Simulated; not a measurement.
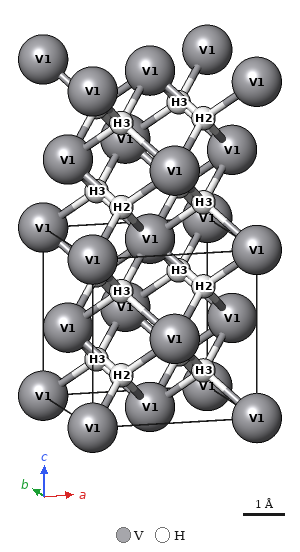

This is solid VH$_{2}$ (set up in Fm-3m). The picture is a ball-and-stick view of the conventional cell (4 times the calculation's cell), repeated 1 × 1 × 2 with one cell outlined, seen slightly off an axis. Lengths and directions refer to the drawn axes.

The calculation used DFT PBE, scalar-relativistic, plane waves, PAW. Settings: plane-wave cutoff 420 eV; occupations gaussian; smearing width 0.1 eV; no spin polarisation. The k-mesh is chosen for each cell (16×16×16, 18×18×18).

Now this is done to it. The crystal is put under a hydrostatic pressure of 30 GPa. Cell and atoms are relaxed at that pressure.

What does the calculation give for the changed structure?

Answer. It costs 64.0 meV per atom. (The two runs use different k-meshes.) Pressure: 0.0 GPa before, 30.0 GPa after. Both are metals. The volume changes by −12.4 %, with a = b = c 4.210 → 4.029 Å (−4.3 %). The atoms keep their places relative to the cell (all moves are under 0.005 Å). Some distances before and after: H–V 1.823 → 1.745 Å. The space group stays Fm-3m (No. 225).

Drawn alike, the variant:

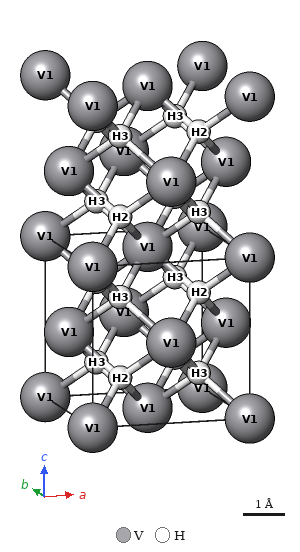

Time and hardware: of two of the runs behind this (inputs of 3 atoms), the shorter took 1.7 s of wall time and the longer 16 s, on 1 to 4 threads of AMD EPYC 9R45 (Zen 5), where recorded. Among them: PBE cell relaxation, 1.7 s on 4 threads. Some hosts were shared with other jobs. The program was a development build.
